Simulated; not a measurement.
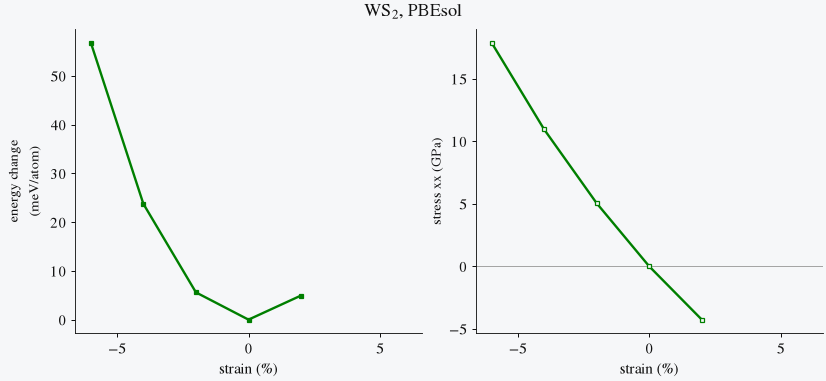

The figure shows the energy change and stress xx against strain for WS₂, space group P6_3/mmc (No. 194).

Cell as given: a = 3.146 Å, b = 3.146 Å, c = 12.705 Å, α = 90.00°, β = 90.00°, γ = 120.00°; 6 atoms.

Computed with an electronic-structure code: energy, stress and cell of a relaxed crystal along a series of strains, atoms and what the cell freedom names relaxed within the symmetry; stress is positive in compression; plane waves with PAW datasets, Γ-centred k mesh; energies extrapolated to zero smearing. Level: PBEsol, no spin polarisation.

- wave cutoff: 420 eV
- k mesh: 12×12×2
- occupations: Gaussian
- smearing width: 0.02 eV
- strain kind: uniaxial along a
- cell freedom: lengths b and c free, angles held

The points at strain 4 % and 6 % are left out of the plot. What values does the calculation give there?

| strain (%) | energy change (meV/atom) | stress xx (GPa) |
| --- | --- | --- |
| 4 | 18.67 | −7.87 |
| 6 | 39.60 | −10.88 |

Wall times with 6 atoms in the input: PBEsol single point, 15 s; PBEsol cell relaxation (6 runs), 4.7 to 6 min each. They ran on one thread of Intel Xeon at 2.5 GHz (Skylake/Cascade Lake). This isn't a like-for-like benchmark. The hosts were shared, so the times are rough. The program was a development build.
